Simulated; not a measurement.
# SiC: a failed or faulty run and its cure

System: SiC (P1, 4 atoms in the cell).
Method of run A: DFT, LDA, plane waves, PAW.

The structure derives from an entry of the Crystallography Open Database. Text and figures count atoms from 1; the logs count them from 0 in places.

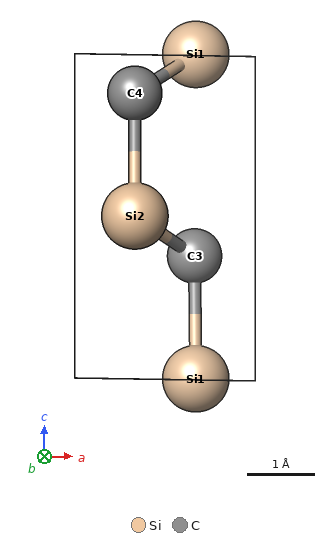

**Figure 1.** The structure as given in the input (ball-and-stick view of the cell of the calculation, set on other vectors, along the b axis; atoms are numbered from 1 in the order of the input). Near neighbours in the crystal (not all of them lie inside the picture): Si has 4 C at 1.73 to 2.02 Å; C has 4 Si at 1.73 to 2.02 Å.

## The input, run A
```yaml
crystal:
  lattice:
    - [3.2687330488, -0.0551128124, 0.0763940364]
    - [-1.68209562, 2.5684676422, -0.0964004148]
    - [0.1253846932, -0.1103069211, 4.8684790701]
  atoms:
    - { symbol: Si, position: [0.3293462399, 0.6660878894, 0.0038349834] }
    - { symbol: Si, position: [0.6669247813, 0.3266556376, 0.5027591395] }
    - { symbol: C, position: [0.3361066418, 0.6735696735, 0.3824364538] }
    - { symbol: C, position: [0.667622337, 0.3336867995, 0.8809694233] }
basis:
  ecutwfc: 420
  ecutrho_ratio: 0
kpoints:
  mp_grid: { grid: [9, 9, 4] }
hamiltonian:
  xc: lda
scf:
  occupations: { method: gaussian, width: 0.05 }
  max_iter: 50
output:
  forces: true
  eigenvalues: true
  stress: true
relax:
  adjacent_minimum: "off"
  f_tol: 0.01
  max_steps: 80
  cell: { stress_tol: 0.1 }
```

Command:
```bash
dft run input.yaml --threads 4 --pin off --max-ram 2560MiB --backend cpu --events-out ev --progress --plain --runs-dir out
```

Hardware: 4 threads of Intel Xeon @ 2.30GHz, 28 GiB of memory available, shared host.

## Output (run A)
```
Error: invalid value for `basis.ecutrho_ratio`: must be in [1, 1024]; got 0
```

**What should be changed in this input?**

This input holds a deliberate fault: a density cutoff under the waves' (`basis.ecutrho_ratio`). The density grid cannot represent the products of the waves. The program refused the input: “invalid value for `basis.ecutrho_ratio`: must be in [1, 1024]; got 0”

A run of the same system that converges differs from this input as follows (lines with − go, lines with + come):
```diff
-  ecutrho_ratio: 0
-  max_iter: 50
```

## Output, shortened to warnings, some set-up lines, iterations and results (run B)
```
Basis set: ecut = 420 eV, 775 PW (Γ)
Symmetry: 1 space group operations
k-points: 163 of 324 (time reversal used)
Initial density: superposition of atomic densities (neutral atoms: chi_scale 0, normalization atom), corrected by the library's trained network
[...]
SCF iter   1: F=—  HF=-1703.770000 eV  |F-HF|=—  |Δ(HF+E_count)|=         —  Δρ=7.13e-3  dr2=1.96e-2  ethr=1.77e-3  ⟨swp⟩=5.3  Hψ=12900  notcnv=0
SCF iter   2: F=—  HF=-1703.764632 eV  |F-HF|=—  |Δ(HF+E_count)|=   5.37e-3  Δρ=3.26e-3  dr2=1.96e-3  ethr=1.22e-4  ⟨swp⟩=3.0  Hψ=5106  notcnv=0
SCF iter   3: F=—  HF=-1703.764105 eV  |F-HF|=—  |Δ(HF+E_count)|=   5.27e-4  Δρ=1.33e-3  dr2=3.12e-4  ethr=1.23e-5  ⟨swp⟩=2.8  Hψ=3181  notcnv=0
SCF iter   4: F=—  HF=-1703.764050 eV  |F-HF|=—  |Δ(HF+E_count)|=   5.53e-5  Δρ=6.07e-4  dr2=9.56e-5  ethr=1.95e-6  ⟨swp⟩=2.0  Hψ=2714  notcnv=0
SCF iter   5: F=—  HF=-1703.764024 eV  |F-HF|=—  |Δ(HF+E_count)|=   2.57e-5  Δρ=1.44e-4  dr2=3.99e-6  ethr=5.97e-7  ⟨swp⟩=2.3  Hψ=3041  notcnv=0
[... 48 lines ...]
SCF iter   3: F=—  HF=-1704.392674 eV  |F-HF|=—  |Δ(HF+E_count)|=   4.30e-9  Δρ=4.12e-6  dr2=6.88e-9  ethr=3.49e-10  ⟨swp⟩=2.3  Hψ=3299  notcnv=0
SCF iter   4: F=—  HF=-1704.392674 eV  |F-HF|=—  |Δ(HF+E_count)|=   1.85e-9  Δρ=9.77e-7  dr2=1.72e-10  ethr=4.30e-11  ⟨swp⟩=2.0  Hψ=3041  notcnv=0
SCF iter   5: F=-1704.392674 eV  HF=-1704.392674 eV  |F-HF|=1.01e-10  |Δ(HF+E_count)|=  5.39e-11  Δρ=3.41e-7  dr2=1.16e-10  ethr=1.00e-12  ⟨swp⟩=4.8  Hψ=6895  notcnv=0
SCF 8 converged in 5 iterations: F = -1704.392674 eV  dr2 = 1.16e-10
relax step   8: F+E_penalty+E_count = -1704.39267392 eV  Δ(F+E_penalty+E_count) = -1.253e-4 eV  max|allowed force component| = 2.891e-4 eV/Å  Δτ_max = 0.0000 Å  P = +0.003 …
basis re-selected at this cell: Δ(F+E_penalty+E_count) = -1.253e-4 eV, ΔP = -0.000 GPa vs the last step (what re-selecting the basis moved, of the pressure what is left beyond the Pulay correction that the steps carried, after the strain that the cell walked since its last selection, with what the …
SCF converged after 5 iterations
Free energy (F): -1704.392674 eV
Harris-Foulkes:  -1704.392674 eV  (|F-HF|=1.01e-10)
Internal energy: -1704.392674 eV  (E = F + TS)
E sigma→0 (E₀):  -1704.392674 eV
Fermi energy:    10.704858 eV
--- Per-component energies (eV) ---
  E_band       = 57.309662
  E_kinetic    = 273.700088
  E_local      = -211.944912  (includes V_loc(G=0)·N_el)
  E_nonlocal   = 108.325143
  E_hartree    = 64.080471
  E_xc         = -210.217778
  E_vxc        = -219.763683  (∫ρ·V_xc dr)
  E_paw        = -1156.144820  (= ΣΔE_a)
  E_vpaw       = -21.167918  (= ΣTr[D̂ρ^β])
  E_aug_tail   = 0.000030  (compensation charges beyond the density's cutoff)
  E_ewald      = -572.485223
  E_core_change = 0.294326  (= ΣΔE_core)
  E_smearing   = -0.000000  (= −TS)
  E_closure    = 0.000000  (closes the sum)
  Σ components = -1704.392674   (vs F -1704.392674, Δ=0.00e0)
--- Forces (eV/Å), atoms counted from 1 ---
  atom   1  Si     0.00005140     0.00002575     0.00012859
  atom   2  Si     0.00025397     0.00010255     0.00011798
  atom   3  C     -0.00028916    -0.00006405    -0.00006304
  atom   4  C     -0.00001630    -0.00006420    -0.00019307
  max |Σ_I F_I| component: 9.54e-6 eV/Å
--- Stress (GPa, compression-positive) ---
       -0.002247       0.000234      -0.002517
        0.000234       0.006009       0.004613
       -0.002517       0.004613       0.004828
  P = ⅓ Tr σ = 0.0029 GPa (0.029 kbar)
--- Relaxed structure (6 steps of the walk, 6 accepted, 2 SCFs on fresh bases) ---
  F+E_penalty+E_count = -1704.39267392 eV   max|allowed force component| = 2.891e-4 eV/Å   (the final SCF, on the basis selected at the relaxed cell)
  cell:  # Å, volume = 40.5775 Å³
    - [3.0564623263581567, -5.7118936328003946e-6, 2.3446652888406416e-5]
    - [-1.5282361464147804, 2.6469233802828764, -4.4939262410795267e-5]
    - [5.488854292952372e-5, -8.125937227752844e-5, 5.015633343877256]
  atoms:
    - { symbol: Si, position: [0.33333214702993125, 0.6666689186100858, 0.004581666325273649] }
[...]
```

## The two runs side by side

```csv
quantity,run A,run B
outcome,refused,converged
free energy per atom (eV),–,−426.0982
gap on the mesh (eV),–,2.13
pressure (GPa),–,0.00
volume per atom (Å³),–,10.14
largest force (eV/Å),–,0.000
SCF iterations,–,42
irreducible k-points,–,163
```
